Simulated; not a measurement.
System: CaGe₂, space group R-3m, 3 atoms in the cell.

Space group R-3m:H (No. 166). a = 3.975 Å, b = 3.975 Å, c = 15.743 Å, α = 90.00°, β = 90.00°, γ = 120.00°
```
atom  site  symmetry       x       y       z
  Ca    3a       -3m  0.0000  0.0000  0.0000
  Ge    6c        3m  0.0000  0.0000  0.7985
```

Computed with an electronic-structure code: DFT, PBEsol, all-electron LAPW, scalar-relativistic, no spin polarisation, 12×12×12 k mesh.

Predict the main features of the band structure and density of states. The path is Γ–T–H2–H0–L–Γ–S0–S2–F.

A metal: 2 bands cross the Fermi level along this path. The last band that the electron count would fill rises to 0.84 eV above the Fermi level between T and H2, leaving holes there, and the next band dips to 0.10 eV below it between L and Γ, holding electrons: an overlap of 0.95 eV. Bands cross the Fermi level on Γ–T, T–H2, H0–L and L–Γ, and not on H2–H0, Γ–S0, S0–S2 and S2–F. At T the nearest levels lie 0.35 eV below and 0.17 eV above the Fermi level.

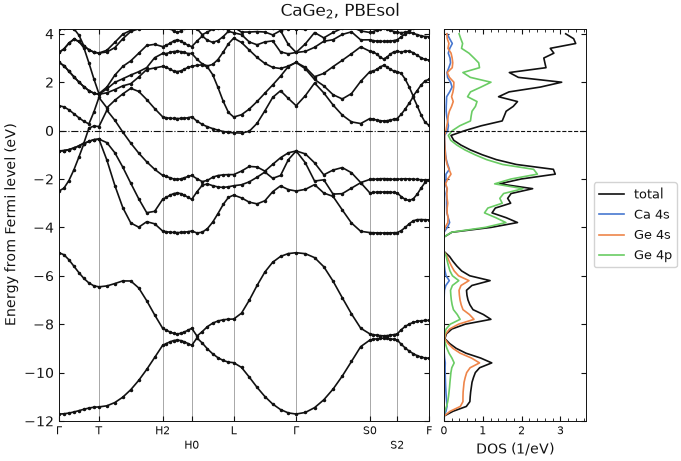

Band structure and density of states. Energies are counted from the Fermi level. The path runs straight from each named point to the next. The partial curves are projected on atomic shells; they sum to less than the total at higher energies, where shells without a projector contribute.

The run behind this (3 atoms in its input) took 2.2 min of wall time on one thread (processor not recorded). The program was a development build.
